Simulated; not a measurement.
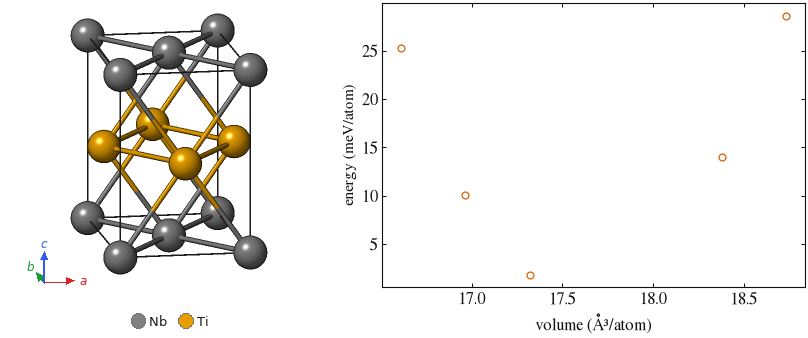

Plotted: energy against volume for TiNb, space group Cmmm (No. 65). The conventional cell is drawn beside the plot.

Cell as given: a = 2.840 Å, b = 2.840 Å, c = 4.646 Å, α = 90.00°, β = 90.00°, γ = 109.41°; 2 atoms.

How it was computed, with an electronic-structure code: plane-wave DFT, no spin polarisation; energies at scaled volumes of the given cell, shape and fractions fixed, counted from the fit's minimum, third-order Birch-Murnaghan fit. Level: PBE.

```tsv
setting	value
k mesh	10×10×6
occupations	Fermi–Dirac
smearing width	0.05 eV
potentials	built-in PAW
wave cutoff	420 eV
density cutoff	1680 eV
```

The points at volume 17.67 Å³/atom and 18.03 Å³/atom are left out of the plot. What values does the calculation give there?

| volume (Å³/atom) | energy (meV/atom) |
| --- | --- |
| 17.67 | 0.15 |
| 18.03 | 4.38 |

Note: the atomic fractions, and in a volume scan the shape, are frozen while scaling, which makes layered, chain and framework solids too stiff.

Cost: a run of the PBE equation of state behind this (2 atoms in its input) took 20 s of wall time on one thread of Intel Xeon at 2.3 GHz. The host was shared with other jobs. The program was a development build.
